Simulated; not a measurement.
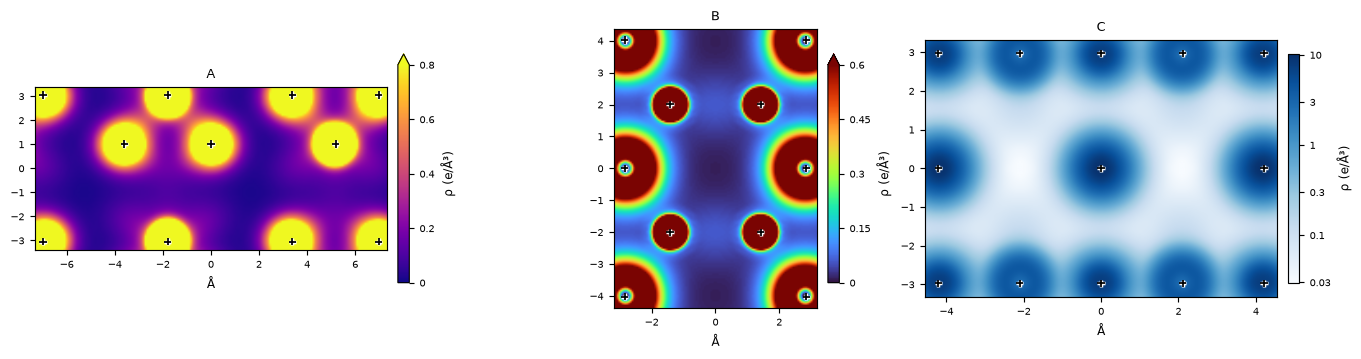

The valence pseudo-density of 3 systems, each on a plane through atoms (crosses mark nuclei in the plane).

These are results of Kohn-Sham DFT of a periodic cell, HSE06, built-in PAW, not measurements.

System 1: Li$_{2}$S, the (101) plane of the conventional cell. Space group Fm-3m.

```
S Li
1.0
     5.68900    0.00000    0.00000
     0.00000    5.68900    0.00000
     0.00000    0.00000    5.68900
S Li
4 8
Direct
  0.00000 0.00000 0.00000
  0.50000 0.50000 0.00000
  0.50000 0.00000 0.50000
  0.00000 0.50000 0.50000
  0.75000 0.25000 0.25000
  0.25000 0.75000 0.25000
  0.25000 0.25000 0.75000
  0.75000 0.75000 0.75000
  0.25000 0.25000 0.25000
  0.75000 0.75000 0.25000
  0.75000 0.25000 0.75000
  0.25000 0.75000 0.75000
```

System 2: Te$_{2}$Mo, the (110) plane of the conventional cell. Space group P6₃/mmc; not relaxed (largest force 0.3 eV/Å).

```yaml
crystal:
  lattice:
    - [3.51820, 0.00000, 0.00000]
    - [-1.75910, 3.04685, 0.00000]
    - [0.00000, 0.00000, 13.97360]
  atoms:
    - { symbol: Te, position: [0.66667, 0.33333, 0.37900] }
    - { symbol: Te, position: [0.33333, 0.66667, 0.87900] }
    - { symbol: Te, position: [0.66667, 0.33333, 0.12100] }
    - { symbol: Te, position: [0.33333, 0.66667, 0.62100] }
    - { symbol: Mo, position: [0.66667, 0.33333, 0.75000] }
    - { symbol: Mo, position: [0.33333, 0.66667, 0.25000] }
```

System 3: ZrPbO$_{3}$, the (110) plane of the conventional cell. Space group Pm-3m; a structure from a database of computed crystals, not necessarily the ambient phase; computed pressure about −7 GPa in this cell.

```
Pb Zr O
1.0
     4.20893    0.00000    0.00000
     0.00000    4.20893    0.00000
     0.00000    0.00000    4.20893
Pb Zr O
1 1 3
Direct
  0.50000 0.50000 0.50000
  0.00000 0.00000 0.00000
  0.00000 0.50000 0.00000
  0.00000 0.00000 0.50000
  0.50000 0.00000 0.00000
```

**Which map belongs to which system?**

Panel A is system 2, Te$_{2}$Mo: the plane holds Te and Mo. Te–Mo (2.72 Å): ρ is about 0.46 e/Å³ halfway. Panel B is system 1, Li$_{2}$S: the plane holds S and Li. Li–S (2.46 Å): ρ at the midpoint is about 0.3 e/Å³. Panel C is system 3, ZrPbO$_{3}$: the plane holds Pb, Zr and O. Zr–O (2.10 Å): ρ is about 0.66 e/Å³ halfway.

Wall times: HSE06 single point (5 atoms), 21 s; HSE06 band structure (2 runs, 3 to 6 atoms), 56 s to 2.7 min each. They ran on one NVIDIA H100 GPU, with 2 threads of AMD EPYC 7R13 (Zen 3). The times give a sense of scale, and aren't a controlled comparison. The hosts were shared with other jobs. The program was a development build.
